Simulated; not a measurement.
## Run report: Ti$_{3}$Al$_{5}$, geometry relaxation (part 2 of 2)

The same run, continued: Ti$_{3}$Al$_{5}$ (Pmmm, 8 atoms in the cell); DFT r2SCAN, scalar-relativistic, plane waves, PAW, no spin polarisation; cutoff 500 eV, 10×10×6 k-mesh, Gaussian smearing of 0.1 eV. The structure derives from a Materials Project entry. It belongs to a series of runs on one base structure; here: volume × 1.06, shape and atoms relaxed.

Geometry of the input (Å; fractional positions):
```
3.9765  0.0000  0.0000
0.0000  4.1046  0.0000
0.0000  0.0000  8.2262
Ti 0.0000  0.5000  0.2651
Ti 0.0000  0.5000  0.7349
Ti 0.5000  0.5000  0.0000
Al 0.0000  0.0000  0.0000
Al 0.0000  0.0000  0.5000
Al 0.5000  0.5000  0.5000
Al 0.5000  0.0000  0.2415
Al 0.5000  0.0000  0.7585
```

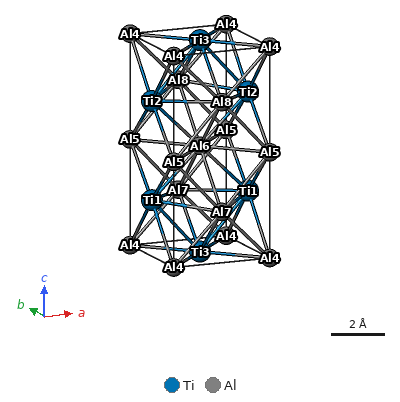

Fig. 1: The geometry at step 2 of the log (ball-and-stick view of the cell of the calculation, seen slightly off an axis; atoms are numbered from 1 in the order of the input).

### The program's output, continued
```
SCF iter   1: F=—  HF=-10218.672399 eV  |F-HF|=—  |Δ(HF+E_count)|=         —  Δρ=1.80e-4  dr2=3.74e-5  dr2_τ=2.78e-4  ethr=7.53e-8  ⟨swp⟩=2.1  Hψ=21274  notcnv=0
preconditioner: auto → Kerker (q_TF=auto, 2.322 Å⁻¹)  [metal: Δε(μ)=0.002 eV  Ē_g=4.791 eV  σ=0.100 eV  W_gap=0.01  n_scr=30 (ndim 8)  ℏωp=16.7 eV  f_vac=0.000  D(μ)=4.46/eV (n_scr^D=38)]
SCF iter   2: F=—  HF=-10218.672565 eV  |F-HF|=—  |Δ(HF+E_count)|=   1.66e-4  Δρ=1.02e-4  dr2=1.69e-5  dr2_τ=5.57e-7  ethr=7.33e-8  ⟨swp⟩=2.0  Hψ=8580  notcnv=0
SCF iter   3: F=—  HF=-10218.672566 eV  |F-HF|=—  |Δ(HF+E_count)|=   1.58e-6  Δρ=8.84e-5  dr2=2.05e-5  dr2_τ=6.78e-7  ethr=3.32e-8  ⟨swp⟩=2.2  Hψ=6155  notcnv=0
SCF iter   4: F=—  HF=-10218.672565 eV  |F-HF|=—  |Δ(HF+E_count)|=   1.76e-6  Δρ=1.82e-5  dr2=8.37e-7  dr2_τ=3.99e-8  ethr=3.32e-8  ⟨swp⟩=2.0  Hψ=5520  notcnv=0
SCF iter   5: F=—  HF=-10218.672564 eV  |F-HF|=—  |Δ(HF+E_count)|=   1.11e-7  Δρ=7.08e-6  dr2=6.10e-8  dr2_τ=4.84e-9  ethr=1.64e-9  ⟨swp⟩=2.0  Hψ=6649  notcnv=0
SCF iter   6: F=-10218.672564 eV  HF=-10218.672564 eV  |F-HF|=3.52e-9  |Δ(HF+E_count)|=   9.67e-9  Δρ=3.43e-6  dr2=1.24e-8  dr2_τ=9.77e-10  ethr=6.68e-11  ⟨swp⟩=7.1  Hψ=23515  notcnv=0
SCF 3 converged in 6 iterations: F = -10218.672564 eV  dr2 = 1.24e-8
relax step   3: F+E_penalty+E_count = -10218.67256442 eV  Δ(F+E_penalty+E_count) = -1.034e-4 eV  max|allowed force component| = 9.398e-4 eV/Å  Δτ_max = 0.0035 Å  P = -6.103 GPa  Ω = 134.269 Å³  energy of the carried Pulay correction = +7.949e-16 eV  fix = [volume]  reactions: volume -6.103 GPa  (6 SCF iters, dr2 threshold 3.41e-8 eV, accepted)
Initial wavefunctions: pseudopotential atomic-orbital guess (no wavefunctions were taken with the density)
iter 1 solved again at ethr=4.79e-7 eV; its pass at ethr=3.10e-3 eV (dr2=2.44e-4 eV) is discarded
SCF iter   1: F=—  HF=-10218.672563 eV  |F-HF|=—  |Δ(HF+E_count)|=         —  Δρ=3.65e-6  dr2=1.19e-8  dr2_τ=3.21e-9  ethr=4.79e-7  ⟨swp⟩=2.9  Hψ=33747  notcnv=0
eigensolver tolerance schedule: the retry pair's looser diagonalisation over-reported the residual by 20589.26 of it (diagonalisation noise at an unbounded share of the residual, at the tolerance the schedule requests for it); recorded, not acted on — ethr = c·dr2/N_el stays at c = 1.0e-1
preconditioner: auto → Kerker (q_TF=auto, 2.322 Å⁻¹)  [metal: Δε(μ)=0.003 eV  Ē_g=4.791 eV  σ=0.100 eV  W_gap=0.02  n_scr=30 (ndim 8)  ℏωp=16.7 eV  f_vac=0.000  D(μ)=4.46/eV (n_scr^D=38)]
SCF iter   2: F=—  HF=-10218.672565 eV  |F-HF|=—  |Δ(HF+E_count)|=   2.05e-6  Δρ=2.03e-6  dr2=3.96e-9  dr2_τ=2.84e-10  ethr=2.32e-11  ⟨swp⟩=3.1  Hψ=8436  notcnv=0
SCF iter   3: F=—  HF=-10218.672565 eV  |F-HF|=—  |Δ(HF+E_count)|=   4.39e-9  Δρ=9.69e-7  dr2=1.45e-9  dr2_τ=4.82e-11  ethr=7.76e-12  ⟨swp⟩=2.0  Hψ=6813  notcnv=0
SCF iter   4: F=—  HF=-10218.672565 eV  |F-HF|=—  |Δ(HF+E_count)|=   2.37e-9  Δρ=8.94e-7  dr2=2.32e-9  dr2_τ=7.03e-11  ethr=2.84e-12  ⟨swp⟩=2.0  Hψ=6954  notcnv=0
SCF iter   5: F=-10218.672565 eV  HF=-10218.672565 eV  |F-HF|=2.55e-11  |Δ(HF+E_count)|=  1.82e-12  Δρ=3.60e-7  dr2=1.99e-10  dr2_τ=1.02e-11  ethr=1.00e-12  ⟨swp⟩=4.9  Hψ=21681  notcnv=0
SCF 4 converged in 5 iterations: F = -10218.672565 eV  dr2 = 1.99e-10
relax step   4: F+E_penalty+E_count = -10218.67256550 eV  Δ(F+E_penalty+E_count) = -1.081e-6 eV  max|allowed force component| = 9.887e-4 eV/Å  Δτ_max = 0.0000 Å  P = -6.103 GPa  Ω = 134.269 Å³  fix = [volume]  reactions: volume -6.103 GPa  stress off target by 2.27e-3 GPa on what of the cell is left free  SCF on the basis re-selected at this cell (its energy is not comparable with the rows above)  (5 SCF iters)
basis re-selected at this cell: Δ(F+E_penalty+E_count) = -1.081e-6 eV, ΔP = +0.000 GPa vs the last step (what re-selecting the basis moved, of the pressure what is left beyond the Pulay correction that the steps carried, after the strain that the cell walked since its last selection, with what the two solves' SCF thresholds leave and, on support functions, any second-order correction that the steps lacked; it is no measure of the basis error at this ecutwfc). This SCF's stress stands 2.27e-3 GPa from its target on what of the cell is left free (relax.cell.stress_tol is 1.00e-1 GPa) and its largest allowed force component is 9.89e-4 eV/Å (relax.f_tol is 1.00e-2 eV/Å): within both
SCF converged after 5 iterations
Free energy (F): -10218.672565 eV
Harris-Foulkes:  -10218.672565 eV  (|F-HF|=2.55e-11)
Internal energy: -10218.650259 eV  (E = F + TS)
E sigma→0 (E₀):  -10218.661412 eV
Entropy (-TS):   -0.022307 eV (-2.788 meV/atom)
Fermi energy:    9.880241 eV
--- Per-component energies (eV) ---
  E_band       = -560.204081
  E_kinetic    = 930.704699
  E_local      = -3587.616156  (includes V_loc(G=0)·N_el)
  E_nonlocal   = 72.266255
  E_hartree    = 1551.651749
  E_xc         = -461.968711
  E_vxc        = -553.148548  (∫ρ·V_xc dr)
  E_paw        = -5537.027713  (= ΣΔE_a)
  E_vpaw       = -558.918059  (= ΣTr[D̂ρ^β])
  E_aug_tail   = 0.000274  (compensation charges beyond the density's cutoff)
  E_vtau       = 33.203595  (kinetic-family band-sum trace: ∫τ·v_τ [+ j·A + Jᵃ·Aᵃ] dr)
  E_ewald      = -3185.599745
  E_core_change = -1.060912  (= ΣΔE_core)
  E_smearing   = -0.022307  (= −TS)
  E_closure    = -0.000000  (closes the sum)
  Σ components = -10218.672565   (vs F -10218.672565, Δ=0.00e0)
--- Forces (eV/Å), atoms counted from 1 ---
  atom   1  Ti    -0.00000000    -0.00000000     0.00098871
  atom   2  Ti     0.00000000     0.00000000    -0.00098871
  atom   3  Ti     0.00000000     0.00000000     0.00000000
  atom   4  Al     0.00000000     0.00000000     0.00000000
  atom   5  Al    -0.00000000     0.00000000     0.00000000
  atom   6  Al     0.00000000    -0.00000000     0.00000000
  atom   7  Al    -0.00000000     0.00000000     0.00004794
  atom   8  Al     0.00000000     0.00000000    -0.00004794
  max |Σ_I F_I| component: 6.78e-21 eV/Å
--- Stress (GPa, compression-positive) ---
       -6.100811      -0.000000      -0.000000
       -0.000000      -6.104797       0.000000
       -0.000000       0.000000      -6.103631
  P = ⅓ Tr σ = -6.1031 GPa (-61.031 kbar)
--- Band table (eV; the first three rows and the last of 144) ---
  k-point 0: bands = ["-49.3263", "-49.3224", "-49.1313", "-24.6350", "-24.6292", "-24.5346", "-24.5269", "-24.5049", "-24.4920", "-24.4785", "-24.2581", "-24.2103", "-0.3351", "2.0684", "2.3822", "6.9871", "7.5845", "7.7681", "8.0718", "8.1763", "8.7718", "8.8853", "9.1299", "9.1757", "9.2729", "9.4570", "10.0660", "10.6174", "10.7010", "10.8252", "11.0616", "11.3873", "11.4040", "12.4205"]
  k-point 1: bands = ["-49.3262", "-49.3225", "-49.1313", "-24.6348", "-24.6294", "-24.5383", "-24.5267", "-24.5007", "-24.4922", "-24.4785", "-24.2581", "-24.2108", "-0.2847", "1.5501", "3.0168", "6.5971", "7.5787", "7.7651", "8.1479", "8.1712", "8.5715", "9.1275", "9.1839", "9.1848", "9.2900", "9.4644", "10.0819", "10.6451", "10.6616", "10.6636", "10.9969", "11.4271", "11.6755", "12.5065"]
  k-point 2: bands = ["-49.3259", "-49.3228", "-49.1313", "-24.6343", "-24.6299", "-24.5439", "-24.5262", "-24.4941", "-24.4927", "-24.4785", "-24.2580", "-24.2118", "-0.1566", "1.0594", "3.8738", "5.7539", "7.6843", "7.7590", "8.1611", "8.2498", "8.3472", "9.1346", "9.1870", "9.3256", "9.3266", "9.4792", "10.1191", "10.5880", "10.6707", "10.7098", "10.8768", "11.4686", "12.1000", "12.6068"]
  k-point 143: bands = ["-49.3218", "-49.3213", "-49.1335", "-24.6410", "-24.6398", "-24.5612", "-24.5523", "-24.5077", "-24.4993", "-24.4943", "-24.2427", "-24.2018", "3.5218", "4.1834", "4.1910", "4.3438", "4.4437", "5.5441", "6.6651", "7.3864", "7.3922", "7.7332", "7.9285", "8.1891", "8.7889", "9.0458", "9.5585", "11.2186", "11.2329", "11.3168", "11.6457", "11.6625", "11.7107", "11.7182"]
--- Relaxed structure (3 steps of the walk, 3 accepted, 1 SCFs on fresh bases) ---
  F+E_penalty+E_count = -10218.67256550 eV   max|allowed force component| = 9.887e-4 eV/Å   (the final SCF, on the basis selected at the relaxed cell)
  cell:  # Å, volume = 134.2691 Å³
    - [3.9749457141702598, 1.2151844724701129e-33, 1.541534942284504e-19]
    - [1.2543361499498151e-33, 4.107510808278, -1.4087159837897922e-33]
    - [3.1889416843107935e-19, -2.8232212810218192e-33, 8.22368135700202]
  atoms:
    - { symbol: Ti, position: [-2.576509172828687e-20, 0.49999999999999994, 0.26530786302479914] }
    - { symbol: Ti, position: [2.576509172828701e-20, 0.49999999999999994, 0.7346921369752009] }
    - { symbol: Ti, position: [0.49999999999999994, 0.49999999999999994, -3.009265538105056e-36] }
    - { symbol: Al, position: [-2.9173003275310734e-34, -3.738997778997875e-35, 0.0] }
    - { symbol: Al, position: [2.587968362770348e-34, -4.032252506762406e-35, 0.49999999999999994] }
    - { symbol: Al, position: [0.49999999999999994, 0.49999999999999994, 0.49999999999999994] }
    - { symbol: Al, position: [0.49999999999999994, 5.64515350946738e-35, 0.2407159047250389] }
    - { symbol: Al, position: [0.49999999999999994, -7.844563967701408e-35, 0.7592840952749611] }
```

### Trajectory as extended XYZ (Å, eV, eV/Å), 4 frames, from step=1 to step=4
```
8
Lattice="3.9765 0.0000 0.0000 0.0000 4.1046 0.0000 0.0000 0.0000 8.2262" Properties=species:S:1:pos:R:3:forces:R:3 step=1 energy=-10218.67220 pressure_GPa=-6.13
Ti    0.0000    2.0523    2.1806    0.0000   0.0000   0.0193
Ti    0.0000    2.0523    6.0455    0.0000   0.0000  -0.0193
Ti    1.9883    2.0523    0.0000    0.0000   0.0000   0.0000
Al    0.0000    0.0000    0.0000    0.0000   0.0000   0.0000
Al    0.0000    0.0000    4.1131    0.0000   0.0000   0.0000
Al    1.9883    2.0523    4.1131    0.0000   0.0000   0.0000
Al    1.9883    0.0000    1.9869    0.0000   0.0000  -0.0440
Al    1.9883    0.0000    6.2392    0.0000   0.0000   0.0440
8
Lattice="3.9749 0.0000 0.0000 0.0000 4.1079 0.0000 0.0000 0.0000 8.2230" Properties=species:S:1:pos:R:3:forces:R:3 step=2 energy=-10218.67246 pressure_GPa=-6.09
Ti    0.0000    2.0539    2.1832    0.0000   0.0000  -0.0137
Ti    0.0000    2.0539    6.0398    0.0000   0.0000   0.0137
Ti    1.9875    2.0539    0.0000    0.0000   0.0000   0.0000
Al    0.0000    0.0000    0.0000    0.0000   0.0000   0.0000
Al    0.0000    0.0000    4.1115    0.0000   0.0000   0.0000
Al    1.9875    2.0539    4.1115    0.0000   0.0000   0.0000
Al    1.9875    0.0000    1.9759    0.0000   0.0000   0.0234
Al    1.9875    0.0000    6.2471    0.0000   0.0000  -0.0234
8
Lattice="3.9749 0.0000 0.0000 0.0000 4.1075 0.0000 0.0000 0.0000 8.2237" Properties=species:S:1:pos:R:3:forces:R:3 step=3 energy=-10218.67256 pressure_GPa=-6.10
Ti    0.0000    2.0538    2.1818    0.0000   0.0000   0.0009
Ti    0.0000    2.0538    6.0419    0.0000   0.0000  -0.0009
Ti    1.9875    2.0538    0.0000    0.0000   0.0000   0.0000
Al    0.0000    0.0000    0.0000    0.0000   0.0000   0.0000
Al    0.0000    0.0000    4.1118    0.0000   0.0000   0.0000
Al    1.9875    2.0538    4.1118    0.0000   0.0000   0.0000
Al    1.9875    0.0000    1.9796    0.0000   0.0000   0.0000
Al    1.9875    0.0000    6.2441    0.0000   0.0000   0.0000
8
Lattice="3.9749 0.0000 0.0000 0.0000 4.1075 0.0000 0.0000 0.0000 8.2237" Properties=species:S:1:pos:R:3:forces:R:3 step=4 energy=-10218.67257 pressure_GPa=-6.10
Ti    0.0000    2.0538    2.1818    0.0000   0.0000   0.0010
Ti    0.0000    2.0538    6.0419    0.0000   0.0000  -0.0010
Ti    1.9875    2.0538    0.0000    0.0000   0.0000   0.0000
Al    0.0000    0.0000    0.0000    0.0000   0.0000   0.0000
Al    0.0000    0.0000    4.1118    0.0000   0.0000   0.0000
Al    1.9875    2.0538    4.1118    0.0000   0.0000   0.0000
Al    1.9875    0.0000    1.9796    0.0000   0.0000   0.0000
Al    1.9875    0.0000    6.2441    0.0000   0.0000   0.0000
```

### Results in brief

| quantity | value |
| --- | --- |
| outcome | converged |
| space group (tolerance 0.01 Å) | Pmmm (47) |
| electrons treated | 51 |
| free energy | −10218.6726 eV |
| Fermi energy | 9.880 eV |
| gap on the k-point mesh | none (metallic) |
| pressure | −6.10 GPa |
| final volume | 134.27 Å³ |
| largest force (length of the vector) at the end | 0.001 eV/Å |
| final cell | a = 3.975 Å, b = 4.108 Å, c = 8.224 Å, α = 90.00°, β = 90.00°, γ = 90.00° |
| hardware | 2 threads of Intel Xeon @ 2.50GHz (Skylake/Cascade Lake), 192 GiB of memory available, shared host |
| wall time | 3.7 min (CPU time 7.2 min) |
| peak memory | 1.1 GiB |

The cell is under a tension of 6.1 GPa at this level, so it is not at its volume of zero pressure.
